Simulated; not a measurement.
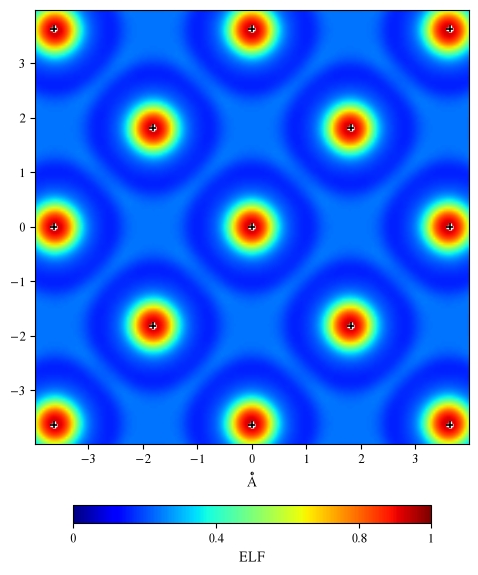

The ELF on a plane through atoms (crosses mark nuclei in the plane).

Theory: DFT PBE, scalar-relativistic, plane waves, PAW.

Candidates:
A. Cu, a = 3.63 Å, b = 3.63 Å, c = 3.63 Å, α = 90.00°, β = 90.00°, γ = 90.00°. Space group Fm-3m; computed without spin polarisation.
B. Sn$_{2}$Pt, a = 6.55 Å, b = 6.55 Å, c = 6.55 Å, α = 90.00°, β = 90.00°, γ = 90.00°. Space group Fm-3m.
C. ZnCu$_{2}$SnS$_{4}$, a = 5.47 Å, b = 5.47 Å, c = 10.92 Å, α = 90.00°, β = 90.00°, γ = 90.00°. Space group I-4; computed without spin polarisation.

Question: Which candidate gave the map?

Answer: Candidate A: Cu on the (010) plane of the conventional cell, which holds Cu. Cu–Cu (2.57 Å): the ELF is about 0.20 at the midpoint; no shared electron pair shows on this line.

Timing: 3 timed runs behind this took 13 to 45 s of wall time each, on 1 to 4 threads of Arm Neoverse V1 or Intel Xeon 6975P-C (Granite Rapids). The hosts were shared, so the times are rough. The program was a development build.
